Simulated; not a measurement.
System: cubic perovskite-type ZrPbO3, space group Pm-3m (No. 221), 5 atoms in the cell.

```xyz
5
Lattice="4.2089 0.0000 0.0000 0.0000 4.2089 0.0000 0.0000 0.0000 4.2089" Properties=species:S:1:pos:R:3 pbc="T T T"
Pb    2.1045    2.1045    2.1045
Zr    0.0000    0.0000    0.0000
O     0.0000    2.1045    0.0000
O     0.0000    0.0000    2.1045
O     2.1045    0.0000    0.0000
```

PBEsol, built-in PAW, spin-orbit coupling, no magnetisation, 6×6×6 k mesh, 420 eV cutoff, Fermi-Dirac smearing of 0.05 eV.

What will the band structure and density of states look like? The path is Γ–X–M–Γ–R–X|M–R.

The bands leave a gap. The gap along this path is 1.88 eV and indirect, from the valence-band top at M to the conduction-band bottom at X; the smallest direct gap is 1.99 eV, at X. At R the top valence band lies only 0.02 eV lower. The top valence band spans 0.8 eV and the lowest conduction band 2.2 eV. The direct gaps are 3.94 eV at Γ, 2.97 eV at M and 4.09 eV at R. Within the window shown, the tallest peak of the filled states lies 0.8 eV under the valence-band top, at about 6.8 states per eV and cell.

The PAW data sets were made with another functional. LDA, GGA and most meta-GGA functionals understate gaps. The cell is at −7 GPa in this functional. ZrPbO3 is cubic only at high temperature; at room temperature it is distorted.

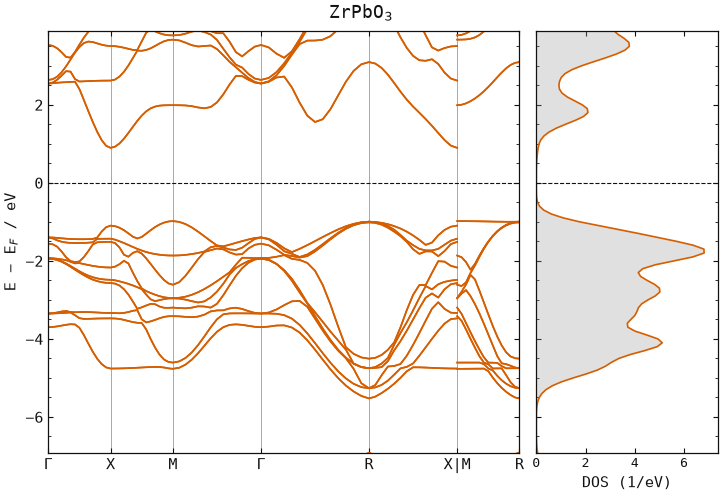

Band structure and density of states. Energies are counted from the Fermi level. The DOS curve is built from the levels of the k mesh with Gaussians 0.55 eV wide, which also blur the band edges; ripples of that width can come from the mesh.

Time and hardware: the PBEsol band structure with spin-orbit coupling behind this (5 atoms in its input) took 54 s of wall time on 2 threads of Arm Neoverse V1. The command was `dft run input.yaml --threads 2 --pin off --max-ram 5632MiB --backend cpu --events-out ev --progress --plain --runs-dir out`. The host was shared, and the program was a development build.
